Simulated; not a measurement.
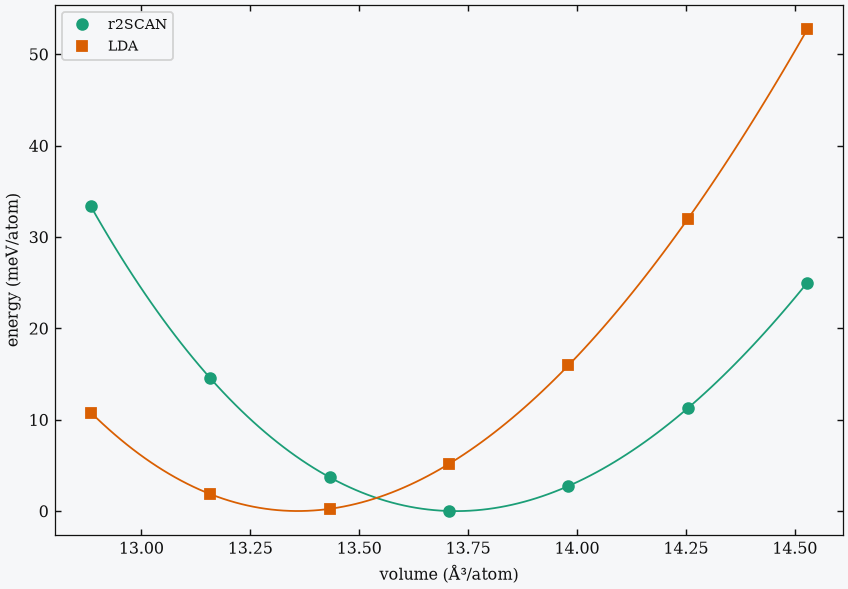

Plotted: energy against volume, with one curve for each functional, for Al₂Ru (space group I4/mmm).

Calculation: all-electron LAPW DFT, no spin polarisation; energies at scaled volumes of the given cell, shape and fractions fixed, counted from the fit's minimum, third-order Birch-Murnaghan fit. All runs: no spin polarisation.

k mesh 12×12×12; occupations Fermi–Dirac; smearing width 0.05 eV; potentials all electron LAPW, scalar relativistic.

The numbers behind the figure:

r2SCAN:
| volume (Å³/atom) | energy (meV/atom) |
| --- | --- |
| 12.88 | 33.40 |
| 13.16 | 14.58 |
| 13.43 | 3.71 |
| 13.71 | 0.01 |
| 13.98 | 2.74 |
| 14.25 | 11.25 |
| 14.53 | 24.98 |

LDA:
| volume (Å³/atom) | energy (meV/atom) |
| --- | --- |
| 12.88 | 10.77 |
| 13.16 | 1.85 |
| 13.43 | 0.24 |
| 13.71 | 5.17 |
| 13.98 | 15.97 |
| 14.25 | 32.01 |
| 14.53 | 52.75 |

Limits of the calculation: the atomic fractions, and in a volume scan the shape, are frozen while scaling, which makes layered, chain and framework solids too stiff.

Wall-clock times with 3 atoms in the input: LDA equation of state, 2.1 min; r2SCAN equation of state, 2.4 min. They ran on 2 threads of Arm Neoverse V2. The times give a sense of scale, and aren't a controlled comparison. The hosts were shared with other jobs. The program was a development build.
